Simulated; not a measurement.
Field-gradient calculation, with input and output: In26SbAs27 (part 1 of 3)

The run: field-gradient calculation of In26SbAs27 (defect cell, 54 atoms in the cell). Method and program: DFT, PBE, plane waves, PAW, spin-polarised.

The structure derives from an entry of the Crystallography Open Database. Some settings of this run were made unusual or wrong on purpose.

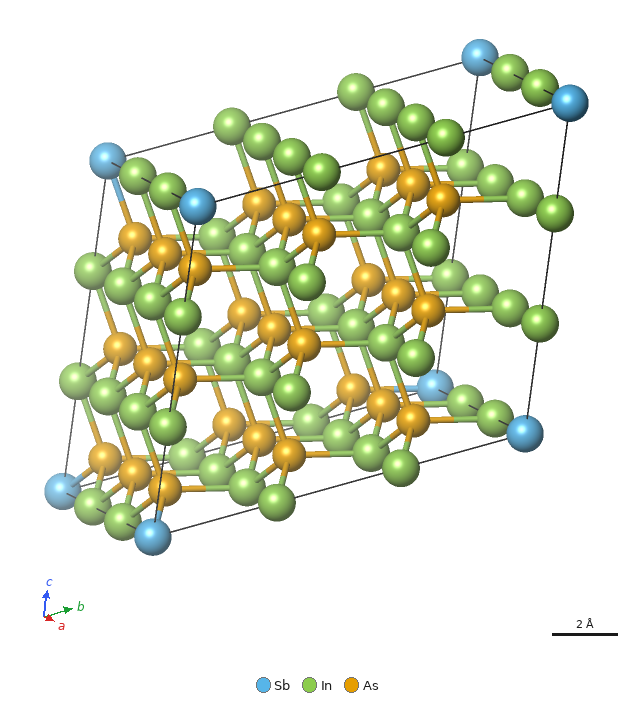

*The structure (ball-and-stick view of the cell of the calculation, seen slightly off an axis). An atom can appear more than once, as a periodic image.*

Near neighbours in the periodic cell (some may lie outside the picture): Sb has 4 As at 2.61 Å; In has 4 As at 2.61 Å; As has 3 In at 2.61 Å and 1 Sb at 2.61 Å; As has 4 In at 2.61 Å.

### Input file
```yaml
crystal:
  lattice:
    - [0.0, 9.054, 9.054]
    - [9.054, 0.0, 9.054]
    - [9.054, 9.054, 0.0]
  atoms:
    - { symbol: Sb, position: [0.0, 0.0, 0.0] }
    - { symbol: In, position: [0.0, 0.0, 0.3333333333] }
    - { symbol: In, position: [0.0, 0.0, 0.6666666667] }
    - { symbol: In, position: [0.0, 0.3333333333, 0.0] }
    - { symbol: In, position: [0.0, 0.3333333333, 0.3333333333] }
    - { symbol: In, position: [0.0, 0.3333333333, 0.6666666667] }
    - { symbol: In, position: [0.0, 0.6666666667, 0.0] }
    - { symbol: In, position: [0.0, 0.6666666667, 0.3333333333] }
    - { symbol: In, position: [0.0, 0.6666666667, 0.6666666667] }
    - { symbol: In, position: [0.3333333333, 0.0, 0.0] }
    - { symbol: In, position: [0.3333333333, 0.0, 0.3333333333] }
    - { symbol: In, position: [0.3333333333, 0.0, 0.6666666667] }
    - { symbol: In, position: [0.3333333333, 0.3333333333, 0.0] }
    - { symbol: In, position: [0.3333333333, 0.3333333333, 0.3333333333] }
    - { symbol: In, position: [0.3333333333, 0.3333333333, 0.6666666667] }
    - { symbol: In, position: [0.3333333333, 0.6666666667, 0.0] }
    - { symbol: In, position: [0.3333333333, 0.6666666667, 0.3333333333] }
    - { symbol: In, position: [0.3333333333, 0.6666666667, 0.6666666667] }
    - { symbol: In, position: [0.6666666667, 0.0, 0.0] }
    - { symbol: In, position: [0.6666666667, 0.0, 0.3333333333] }
    - { symbol: In, position: [0.6666666667, 0.0, 0.6666666667] }
    - { symbol: In, position: [0.6666666667, 0.3333333333, 0.0] }
    - { symbol: In, position: [0.6666666667, 0.3333333333, 0.3333333333] }
    - { symbol: In, position: [0.6666666667, 0.3333333333, 0.6666666667] }
    - { symbol: In, position: [0.6666666667, 0.6666666667, 0.0] }
    - { symbol: In, position: [0.6666666667, 0.6666666667, 0.3333333333] }
    - { symbol: In, position: [0.6666666667, 0.6666666667, 0.6666666667] }
    - { symbol: As, position: [0.0833333333, 0.0833333333, 0.0833333333] }
    - { symbol: As, position: [0.0833333333, 0.0833333333, 0.4166666667] }
    - { symbol: As, position: [0.0833333333, 0.0833333333, 0.75] }
    - { symbol: As, position: [0.0833333333, 0.4166666667, 0.0833333333] }
    - { symbol: As, position: [0.0833333333, 0.4166666667, 0.4166666667] }
    - { symbol: As, position: [0.0833333333, 0.4166666667, 0.75] }
    - { symbol: As, position: [0.0833333333, 0.75, 0.0833333333] }
    - { symbol: As, position: [0.0833333333, 0.75, 0.4166666667] }
    - { symbol: As, position: [0.0833333333, 0.75, 0.75] }
    - { symbol: As, position: [0.4166666667, 0.0833333333, 0.0833333333] }
    - { symbol: As, position: [0.4166666667, 0.0833333333, 0.4166666667] }
    - { symbol: As, position: [0.4166666667, 0.0833333333, 0.75] }
    - { symbol: As, position: [0.4166666667, 0.4166666667, 0.0833333333] }
    - { symbol: As, position: [0.4166666667, 0.4166666667, 0.4166666667] }
    - { symbol: As, position: [0.4166666667, 0.4166666667, 0.75] }
    - { symbol: As, position: [0.4166666667, 0.75, 0.0833333333] }
    - { symbol: As, position: [0.4166666667, 0.75, 0.4166666667] }
    - { symbol: As, position: [0.4166666667, 0.75, 0.75] }
    - { symbol: As, position: [0.75, 0.0833333333, 0.0833333333] }
    - { symbol: As, position: [0.75, 0.0833333333, 0.4166666667] }
    - { symbol: As, position: [0.75, 0.0833333333, 0.75] }
    - { symbol: As, position: [0.75, 0.4166666667, 0.0833333333] }
    - { symbol: As, position: [0.75, 0.4166666667, 0.4166666667] }
    - { symbol: As, position: [0.75, 0.4166666667, 0.75] }
    - { symbol: As, position: [0.75, 0.75, 0.0833333333] }
    - { symbol: As, position: [0.75, 0.75, 0.4166666667] }
    - { symbol: As, position: [0.75, 0.75, 0.75] }
kpoints:
  mp_grid: { grid: [2, 2, 2] }
scf:
  occupations: { method: fermi_dirac, width: 0.01 }
  max_iter: 50
hamiltonian:
  xc: pbe
  pseudopotentials: { kind: paw }
output:
  forces: true
  stress: true
  populations: true
  efg:
    quadrupole_moments_barn: { Sb: -0.543, In: 0.772, As: 0.311 }
    contact_densities: true
magnetization:
  spin_polarized: true
  initial_magnetization: 7
```

Run on 4 threads of Arm Neoverse V1, 24 GiB of memory available, shared host.

Command:
```bash
dft run input.yaml --threads 4 --pin off --max-ram 8192MiB --backend cpu --events-out ev --progress --plain --runs-dir out
```

### Output
```
In, Sb: output.efg is read without spin–orbit coupling, which moves field gradients at and beside such atoms by some per cent and up to a factor of two; PAW files take it under magnetization.noncollinear and magnetization.spin_orbit
Engine: dft, aarch64-unknown-linux-gnu
Pseudopotentials: kind: paw
Pseudopotential: Sb, paw, valence charge 15, recommended cutoff 420 eV (normal), Sb.paw
Pseudopotential: In, paw, valence charge 13, recommended cutoff 420 eV (normal), In.paw
Pseudopotential: As, paw, valence charge 15, recommended cutoff 420 eV (normal), As.paw
Functional definition: PBE
  parameter kappa = 0.804
  parameter beta = 0.06672455060314922
  exchange = pbe_x(kappa = kappa, mu = beta*pi^2/3)
  correlation = pbe_c(beta = beta)
Crystal: 54 atoms, lattice volume = 1484.402 Å³
Basis set: ecut = 420 eV, 29003 PW (Γ), exchange–correlation on 180×180×180 points (8 copies of the dense FFT grid, shifted against one another)
Bands: 459, of which v1, the nominal top of the filled ones, is band 379 counted from 1 (378 counted from 0)
Symmetry: 24 space group operations
Space group: F-43m (ITA 216), of the structure as read, at distance tolerance 1.1e-4 Å
Magnetic group: BNS 216.74 (UNI 1576), of the structure as read, at distance tolerance 1.1e-4 Å
k-points: 3 of 8
Non-local potential: Sb, projectors of the file, l = 0: 2, l = 1: 2, l = 2: 2, l = 3: 2
Non-local potential: In, projectors of the file, l = 0: 2, l = 1: 2, l = 2: 2, l = 3: 2
Non-local potential: As, projectors of the file, l = 0: 2, l = 1: 2, l = 2: 3, l = 3: 1
PAW form: soft (Blöchl's): semilocal exchange-correlation on the pseudo side does not see the compensation charge
PAW one-centre angular grid: Sb, 590 points (default); XC on 64 Gauss nodes
PAW one-centre angular grid: In, 590 points (default); XC on 64 Gauss nodes
PAW one-centre angular grid: As, 590 points (default); XC on 64 Gauss nodes
Initial density: superposition of atomic densities (chi_scale 0.1, normalization cell)
Starting moments: Σ|m| = 7 μB on 54 of 54 sites
Initial wavefunctions: pseudopotential atomic-orbital guess
Functional: x = pbe(κ = 0.804, μ = 0.2195149727645171), c = pbe(β = 0.06672455060314922)
iter 1 solved again at ethr=3.00e-3 eV; its pass at ethr=3.10e-3 eV (dr2=2.27e1 eV) is discarded
SCF iter   1: F=—  HF=-283154.841405 eV  |F-HF|=—  |Δ(HF+E_count)|=         —  Δρ=1.81e-2 (↑1.81e-2 ↓1.60e-2)  dr2=2.27e1  dr2_m=8.06e-1  M=7.000 μB ∫|m|=7.071 μB  β_m=1.00  ethr=3.00e-3  ⟨swp⟩=2.3  Hψ=13917  notcnv=0
preconditioner: auto → Resta (q_TF=auto, 2.439 Å⁻¹)  ε∞=3.5  [insulator: Δε(μ)=0.082 eV  Ē_g=13.418 eV  σ=0.010 eV  W_gap=0.78  n_scr=338 (ndim 8)  ℏωp=21.1 eV  f_vac=0.006  D(μ)=23.21/eV (n_scr^D=112)  ε∞_Penn≈3.5]
spin=Collinear: Resta preconditioning applied to the charge; magnetization (m = ρ↑ − ρ↓) channel mixes plain (no charge-response kernel on spin).
SCF iter   2: F=—  HF=-283155.843388 eV  |F-HF|=—  |Δ(HF+E_count)|=         —  Δρ=1.27e-2 (↑1.17e-2 ↓1.27e-2)  dr2=1.22e1  dr2_m=1.06e-1  M=0.500 μB ∫|m|=0.715 μB  β_m=0.30  ethr=3.00e-3  ⟨swp⟩=2.2  Hψ=3228  notcnv=0
Mixer restart at iter 2: flushing history
SCF iter   3: F=—  HF=-283154.335180 eV  |F-HF|=—  |Δ(HF+E_count)|=    1.51e0  Δρ=9.20e-3 (↑8.59e-3 ↓9.20e-3)  dr2=5.74e0  dr2_m=5.22e-2  M=0.500 μB ∫|m|=0.658 μB  β_m=0.30  ethr=1.62e-3  ⟨swp⟩=2.0  Hψ=3212  notcnv=0  defer=428
SCF iter   4: F=—  HF=-283153.427430 eV  |F-HF|=—  |Δ(HF+E_count)|=   9.08e-1  Δρ=3.29e-3 (↑3.29e-3 ↓3.01e-3)  dr2=4.29e-1  dr2_m=2.60e-2  M=0.500 μB ∫|m|=0.610 μB  β_m=0.30  ethr=7.58e-4  ⟨swp⟩=3.3  Hψ=3036  notcnv=0  defer=429
SCF iter   5: F=—  HF=-283153.497623 eV  |F-HF|=—  |Δ(HF+E_count)|=   7.02e-2  Δρ=1.37e-3 (↑1.37e-3 ↓1.19e-3)  dr2=4.63e-2  dr2_m=1.30e-2  M=0.498 μB ∫|m|=0.576 μB  β_m=0.30  ethr=5.66e-5  ⟨swp⟩=3.2  Hψ=5079  notcnv=0  defer=431
SCF iter   6: F=—  HF=-283153.538072 eV  |F-HF|=—  |Δ(HF+E_count)|=   4.04e-2  Δρ=9.28e-4 (↑9.28e-4 ↓8.96e-4)  dr2=1.84e-2  dr2_m=6.41e-3  M=0.495 μB ∫|m|=0.555 μB  β_m=0.30  ethr=6.11e-6  ⟨swp⟩=2.0  Hψ=2826  notcnv=0  defer=431
SCF iter   7: F=—  HF=-283153.564899 eV  |F-HF|=—  |Δ(HF+E_count)|=   2.68e-2  Δρ=5.91e-4 (↑4.64e-4 ↓5.91e-4)  dr2=2.63e-3  dr2_m=3.14e-3  M=0.491 μB ∫|m|=0.540 μB  β_m=0.30  ethr=2.43e-6  ⟨swp⟩=2.5  Hψ=4649  notcnv=0  defer=431
Mixer restart at iter 7: flushing history
spin-set hold released at iteration 7 (site moments contracting): the magnetisation degrees of freedom join the quasi-Newton model from the next iteration; the mixer history was flushed
SCF iter   8: F=—  HF=-283153.571430 eV  |F-HF|=—  |Δ(HF+E_count)|=   6.53e-3  Δρ=4.26e-4 (↑3.37e-4 ↓4.26e-4)  dr2=1.47e-3  dr2_m=1.64e-3  M=0.483 μB ∫|m|=0.523 μB  β_m=0.63  ethr=3.47e-7  ⟨swp⟩=2.3  Hψ=4200  notcnv=0  defer=431
SCF iter   9: F=—  HF=-283153.579998 eV  |F-HF|=—  |Δ(HF+E_count)|=   8.57e-3  Δρ=7.32e-5 (↑6.47e-5 ↓7.32e-5)  dr2=2.81e-4  dr2_m=3.50e-5  M=0.438 μB ∫|m|=0.462 μB  β_m=0.62  ethr=1.94e-7  ⟨swp⟩=2.0  Hψ=4241  notcnv=0  defer=431
SCF iter  10: F=—  HF=-283153.580290 eV  |F-HF|=—  |Δ(HF+E_count)|=   2.92e-4  Δρ=5.03e-5 (↑5.03e-5 ↓3.54e-5)  dr2=9.67e-5  dr2_m=1.44e-5  M=0.423 μB ∫|m|=0.445 μB  β_m=0.81  ethr=3.70e-8  ⟨swp⟩=2.0  Hψ=4485  notcnv=0  defer=431
SCF iter  11: F=—  HF=-283153.581120 eV  |F-HF|=—  |Δ(HF+E_count)|=   8.30e-4  Δρ=1.36e-5 (↑1.36e-5 ↓1.33e-5)  dr2=3.92e-5  dr2_m=2.03e-7  M=0.413 μB ∫|m|=0.432 μB  β_m=0.69  ethr=1.28e-8  ⟨swp⟩=2.0  Hψ=5036  notcnv=0  defer=431
SCF iter  12: F=—  HF=-283153.581126 eV  |F-HF|=—  |Δ(HF+E_count)|=   6.21e-6  Δρ=3.81e-6 (↑3.81e-6 ↓3.33e-6)  dr2=7.41e-7  dr2_m=6.44e-8  M=0.408 μB ∫|m|=0.426 μB  β_m=0.70  ethr=5.17e-9  ⟨swp⟩=2.0  Hψ=4748  notcnv=0  defer=431
SCF iter  13: F=—  HF=-283153.581127 eV  |F-HF|=—  |Δ(HF+E_count)|=   8.53e-7  Δρ=1.75e-6 (↑1.75e-6 ↓1.56e-6)  dr2=9.80e-8  dr2_m=2.26e-8  M=0.408 μB ∫|m|=0.426 μB  β_m=0.85  ethr=1.32e-11  ⟨swp⟩=11.3  Hψ=16805  notcnv=0
SCF iter  14: F=—  HF=-283153.581127 eV  |F-HF|=—  |Δ(HF+E_count)|=   1.46e-7  Δρ=4.49e-7 (↑4.22e-7 ↓4.49e-7)  dr2=7.69e-9  dr2_m=1.46e-9  M=0.408 μB ∫|m|=0.426 μB  β_m=0.83  ethr=1.29e-11  ⟨swp⟩=3.0  Hψ=7217  notcnv=0
SCF iter  15: F=-283153.581127 eV  HF=-283153.581127 eV  |F-HF|=1.16e-10  |Δ(HF+E_count)|=   9.08e-9  Δρ=2.18e-7 (↑2.18e-7 ↓1.65e-7)  dr2=1.55e-9  dr2_m=3.74e-10  M=0.408 μB ∫|m|=0.426 μB  ethr=1.01e-12  ⟨swp⟩=3.0  Hψ=7272  notcnv=0
SCF 1 converged in 15 iterations: F = -283153.581127 eV  dr2 = 1.55e-9
  greatest PAW one-centre occupation: 0.999 electrons in one spin orbital (limit 2), on the As atom at site 33 (counted from 0), in its partial waves of l = 2
```

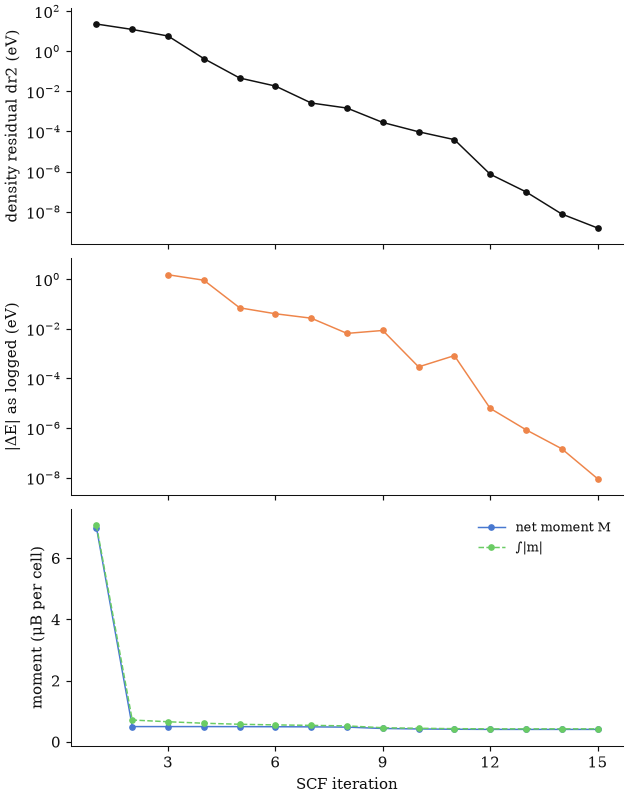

*Convergence of the self-consistent field: density residual dr2, size of the energy change and magnetic moment against the SCF iteration.*

The residual falls at every step. The net moment goes from 7.0 to 0.4 μB per cell.

```
SCF converged after 15 iterations
Magnetization: 0.4080 μB (379.2040 up, 378.7960 down)
Absolute magnetization: 0.4182 μB (∫|ρ↑−ρ↓|, with the PAW one-centre terms)
Spin contamination: 0.0161 ħ² per cell (⟨S²⟩ above its minimum at these occupations)
Per-site moments (μB) at R_I (Å): [(0.03400104209571968, 1.0781366756985287), (0.002199587651384269, 1.0781366756985287), (0.002199587651384224, 1.0781366756985287), (0.002199587651384505, 1.0781366756985287), (0.00039179195549031193, 1.078136675914156), (0.0021995876513845117, 1.0781366756985287), (0.002199587651384578, 1.0781366756985287), (0.0021995876513845763, 1.0781366756985287), (0.00044519112024252124, 1.078136675698528), (0.0021995876513842623, 1.0781366756985287), (0.0003917919554900568, 1.078136675914156), (0.002199587651384242, 1.0781366756985287), (0.00039179195549027425, 1.078136675914156), (0.00039179195549026075, 1.0781366759141562), (6.128643570975377e-5, 1.0781366758063424), (0.0021995876513846435, 1.0781366756985287), (6.128643570984937e-5, 1.0781366758063424), (6.128643570984609e-5, 1.078136675806342), (0.0021995876513842758, 1.0781366756985287), (0.0021995876513842653, 1.0781366756985287), (0.0004451911202422324, 1.078136675698528), (0.0021995876513845112, 1.0781366756985287), (6.128643570974608e-5, 1.0781366758063424), (6.128643570973135e-5, 1.078136675806342), (0.0004451911202425208, 1.078136675698528), (6.128643570979814e-5, 1.078136675806342), (0.00044519112024251695, 1.0781366756985282), (0.02865530244263472, 1.0781366756985287), (0.0048586869218735, 1.0781366758063422), (0.028655302442634725, 1.0781366756985287), (0.004858686921873319, 1.0781366758063422), (0.004858686921873323, 1.0781366758063422), (0.00032001324966427966, 1.078136675698528), (0.028655302442634326, 1.0781366756985287), (0.0003200132496640947, 1.078136675698528), (0.00032001324966414565, 1.0781366756985296), (0.004858686921873426, 1.0781366758063422), (0.0048586869218734344, 1.0781366758063422), (0.00032001324966437984, 1.078136675698528), (0.004858686921873442, 1.0781366758063422), (7.5597511688874e-5, 1.0781366759141562), (7.55975116888745e-5, 1.0781366759141562), (0.0003200132496639203, 1.078136675698528), (7.559751168836578e-5, 1.0781366759141562), (0.0003200132496639402, 1.0781366756985282), (0.0286553024426347, 1.0781366756985287), (0.000320013249664459, 1.078136675698528), (0.0003200132496644782, 1.0781366756985296), (0.00032001324966429885, 1.078136675698528), (7.559751168870416e-5, 1.0781366759141562), (0.0003200132496643329, 1.0781366756985282), (0.0003200132496639648, 1.0781366756985296), (0.0003200132496639487, 1.0781366756985282), (0.00036361159357008383, 1.0781366756985282)]
Free energy (F): -283153.581127 eV
Harris-Foulkes:  -283153.581127 eV  (|F-HF|=1.16e-10)
Internal energy: -283153.575179 eV  (E = F + TS)
E sigma→0 (E₀):  -283153.578153 eV
Entropy (-TS):   -0.005948 eV (-0.110 meV/atom)
Fermi energy:    8.866668 eV
--- Per-component energies (eV) ---
  E_band       = -8482.657904
  E_kinetic    = 9347.976888
  E_local      = -88644.151702  (includes V_loc(G=0)·N_el)
  E_nonlocal   = -8194.217168
  E_hartree    = 42989.120680
  E_xc         = -7885.797557
  E_vxc        = -4833.162329  (∫ρ·V_xc dr)
  E_paw        = -162166.855440  (= ΣΔE_a)
  E_vpaw       = -2137.344516  (= ΣTr[D̂ρ^β])
  E_aug_tail   = 0.000914  (compensation charges beyond the density's cutoff)
  E_ewald      = -68599.651794
  E_smearing   = -0.005948  (= −TS)
  E_closure    = -0.000000  (closes the sum)
  Σ components = -283153.581127   (vs F -283153.581127, Δ=0.00e0)
```
